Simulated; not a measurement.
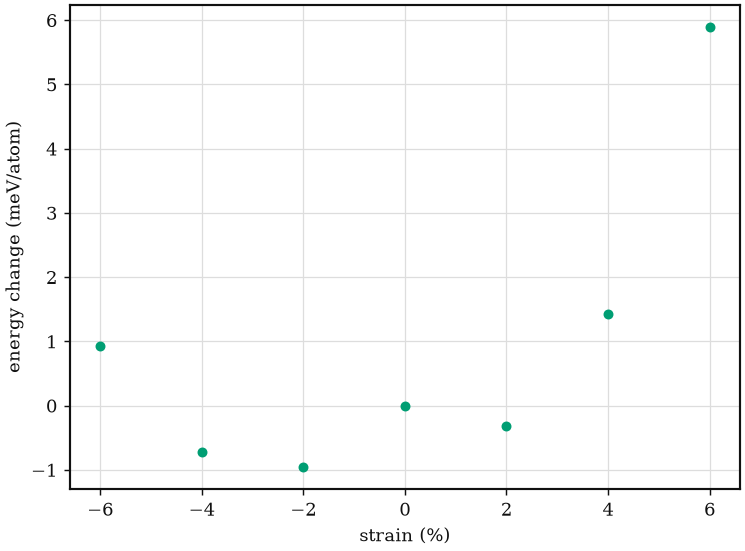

The plot gives the computed energy change against strain.

Calculation: energy, stress and cell of a relaxed crystal along a series of strains, atoms and what the cell freedom names relaxed within the symmetry; stress is positive in compression; plane waves with PAW datasets, Γ-centred k mesh; energies extrapolated to zero smearing. Level: PBE, no spin polarisation.

Question: For which of these solids was it computed?
A. InTe, Pm-3m (No. 221), 29.3 Å³/atom, strain kind uniaxial a
B. SiRu, Pm-3m (No. 221), 12.7 Å³/atom, strain kind uniaxial a
C. Zn, Fm-3m (No. 225), 15.2 Å³/atom, strain kind isotropic

Answer: A, InTe: energy change from −0.96 meV/atom to 5.90 meV/atom. The others give: Zn, energy change from 0.00 meV/atom to 29.91 meV/atom; SiRu, energy change from 0.00 meV/atom to 72.47 meV/atom.

For InTe, limits of the calculation: given cell is unstable to this strain.

For Zn, limits of the calculation: given cell holds a small stress on this mesh.

Wall-clock times with 2 atoms in the input: PBE single point (9 runs), 3.6 to 11 s each; PBE cell relaxation (12 runs), 33 to 45 s each. They ran on one thread (processor not recorded). This isn't a like-for-like benchmark. The program was a development build.
